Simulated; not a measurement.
# GaS (P6_3/mmc): band gap under exact exchange in Python

How does exact exchange change the gap of GaS (P6_3/mmc)? A script is to give the band gap under exact exchange; the system is GaS (P6_3/mmc).

All numbers are computed with the Python package of the program. The levels of theory stand in the script.

## Step 1: Starting point

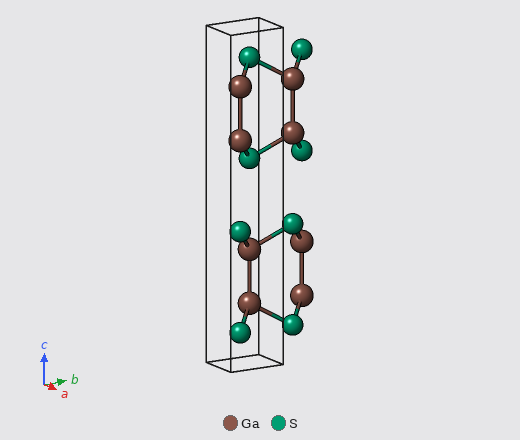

The structure that the script starts from, seen slightly off an axis (gallium brown, sulfur teal). 1×2×1 cells are drawn. Atoms on cell faces are repeated.

No structure file is read: the coordinates are typed or built in the script.

## Step 2: The code

The input, gas.py:

```python
# -*- coding: utf-8 -*-
import dft as az
import numpy as np


def count_gap(report):
    # lowest empty less highest filled band, counting bands; zero where they overlap
    return max(report.get("gap_by_band_count_ev") or 0.0, 0.0)


def main():
    lattice = az.Lattice.of(
        [3.585, 0.0, 0.0],
        [-1.7925, 3.1047, 0.0],
        [0.0, 0.0, 15.5],
    )
    sites = [
        ("Ga", [1 / 3, 2 / 3, 0.17]),
        ("Ga", [2 / 3, 1 / 3, 0.67]),
        ("Ga", [1 / 3, 2 / 3, 0.33]),
        ("Ga", [2 / 3, 1 / 3, 0.83]),
        ("S", [1 / 3, 2 / 3, 0.6]),
        ("S", [2 / 3, 1 / 3, 0.1]),
        ("S", [1 / 3, 2 / 3, 0.9]),
        ("S", [2 / 3, 1 / 3, 0.4]),
    ]
    crystal = az.Crystal(lattice=lattice)
    for symbol, position in sites:
        crystal = crystal.atom(symbol, position)

    calculation = (
        crystal.calculation()
        .kpoints(spacing=0.53)
        .occupations("Gaussian")
        .band_table()
    )
    rows = []
    for value in ["pbe", "r2scan", "pbe0"]:
        report = calculation.functional(value).run().report
        width = report["fermi_energy_ev"] - min(e for e in report["eigenvalues_ev"][0] if e > report["fermi_energy_ev"] - 10)
        rows.append((value, count_gap(report), width, report.get("hybrid", {}).get("n_outer", 0), report["n_iterations"]))
    for row in rows:
        print("; ".join(f"{name} = {round(v, 4) if isinstance(v, float) else v}" for name, v in zip(["functional", "gap by band count eV", "E_F less lowest level within 10 eV (first k)", "exchange loops", "iterations"], row)))


if __name__ == "__main__":
    main()
```

## Step 3: The calls as engine input

The package turns the script's settings into the engine's input (first run):

```yaml
crystal:
  lattice:
    - [3.585, 0.0, 0.0]
    - [-1.7925, 3.1047, 0.0]
    - [0.0, 0.0, 15.5]
  atoms:
    - { symbol: Ga, position: [0.3333333333333333, 0.6666666666666666, 0.17] }
    - { symbol: Ga, position: [0.6666666666666666, 0.3333333333333333, 0.67] }
    - { symbol: Ga, position: [0.3333333333333333, 0.6666666666666666, 0.33] }
    - { symbol: Ga, position: [0.6666666666666666, 0.3333333333333333, 0.83] }
    - { symbol: S, position: [0.3333333333333333, 0.6666666666666666, 0.6] }
    - { symbol: S, position: [0.6666666666666666, 0.3333333333333333, 0.1] }
    - { symbol: S, position: [0.3333333333333333, 0.6666666666666666, 0.9] }
    - { symbol: S, position: [0.6666666666666666, 0.3333333333333333, 0.4] }
kpoints:
  mp_grid:
    kspacing: 0.53
hamiltonian:
  xc: pbe
scf:
  occupations:
    method: gaussian
output:
  eigenvalues: true
```

## Step 4: Running it

Run with:

```sh
$ python gas.py
```

Log:

```text
DeckWarning: basis.ecutwfc = 420 eV, auto-derived from the records' recommended cutoffs: set by Ga (normal level)
DeckWarning: basis.ecutwfc = 500 eV, auto-derived from the records' recommended cutoffs: set by Ga (their level for a meta-GGA)
functional = pbe; gap by band count eV = 1.5651; E_F less lowest level within 10 eV (first k) = 7.7318; exchange loops = 0; iterations = 7
functional = r2scan; gap by band count eV = 1.8504; E_F less lowest level within 10 eV (first k) = 8.0924; exchange loops = 0; iterations = 8
functional = pbe0; gap by band count eV = 2.9657; E_F less lowest level within 10 eV (first k) = 9.1692; exchange loops = 2; iterations = 15
```

(Warnings from the package without file and line.)

Wall time 36 s (1 thread of Intel Xeon Platinum 8259CL at 2.50GHz (Skylake/Cascade Lake), shared host); peak memory 1.2 GiB.

## Step 5: What changed from run to run

The engine's inputs for the other runs:

Run 2, against run 1:

```diff
@@ -19 +19 @@
-  xc: pbe
+  xc: r2scan
```

Run 3, against run 1:

```diff
@@ -19 +19 @@
-  xc: pbe
+  xc: pbe0
```

## Step 6: What each run gave

The 3 runs, in the order started:

| run | functional | energy (eV/atom) | gap on the mesh (eV) | SCF cycles | CPU time (s) |
| --- | --- | --- | --- | --- | --- |
| 1 | pbe | -2343.1578 | 1.57 | 7 | 1.7 |
| 2 | r2scan | -2348.7901 | 1.85 | 8 | 5.2 |
| 3 | pbe0 | -2343.8258 | 2.97 | 15 | 26 |

Totals under unlike functionals or potentials can't be compared directly.

## Step 7: Outcome

```
       quantity                         value
  runs compared                             3
gap on the mesh  1.57 (pbe) to 2.97 eV (pbe0)
```

PBE gives 1.57 eV, r2SCAN gives 1.85 eV and PBE0 gives 2.97 eV. The widest is 1.40 eV above the narrowest. Notes:
- The computed bands are complete only to about 3.2 eV above the Fermi level.
- The starting cell is as deposited in a crystallographic database.
- Levels are Kohn-Sham eigenvalues on this mesh.
- Gaps are read on a coarse mesh, so the true band edges can lie between its points.
